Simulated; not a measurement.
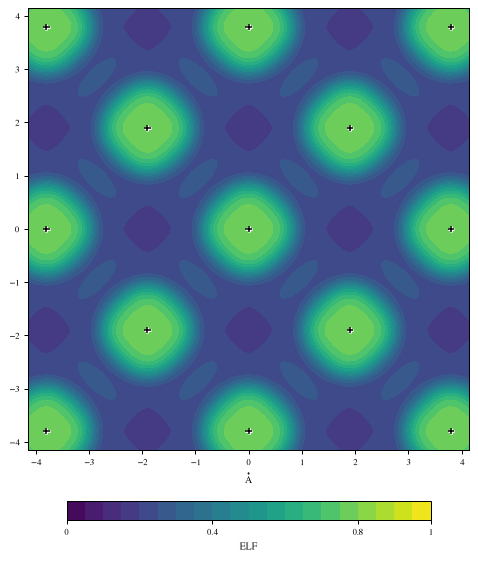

The ELF on a plane through atoms (crosses mark nuclei in the plane).

These are results of an electronic-structure code, Kohn-Sham DFT of a periodic cell, PBEsol, built-in PAW, not measurements.

Candidates:
A. Rh, a = 3.80 Å, b = 3.80 Å, c = 3.80 Å, α = 90.00°, β = 90.00°, γ = 90.00°. Space group Fm-3m; computed pressure about −5 GPa in this cell.
B. SrNbO3, a = 4.07 Å, b = 4.07 Å, c = 4.07 Å, α = 90.00°, β = 90.00°, γ = 90.00°. Space group Pm-3m; a cell that goes back to a database of computed crystals (as listed there, or changed since), not necessarily the ambient phase; computed pressure about −7 GPa in this cell.

Question: Which system is this?

Answer: Candidate A: Rh on the (100) plane of the conventional cell, which holds Rh. Rh–Rh (2.68 Å): the ELF is about 0.30 at the midpoint; no localised pair shows between them.

Cost: of two timed runs behind this, the shorter took 0.78 s of wall time and the longer 4.5 s, on 2 threads of Arm Neoverse V1. Among them: PBEsol band structure, 4.5 s. The hosts were shared, and the program was a development build.
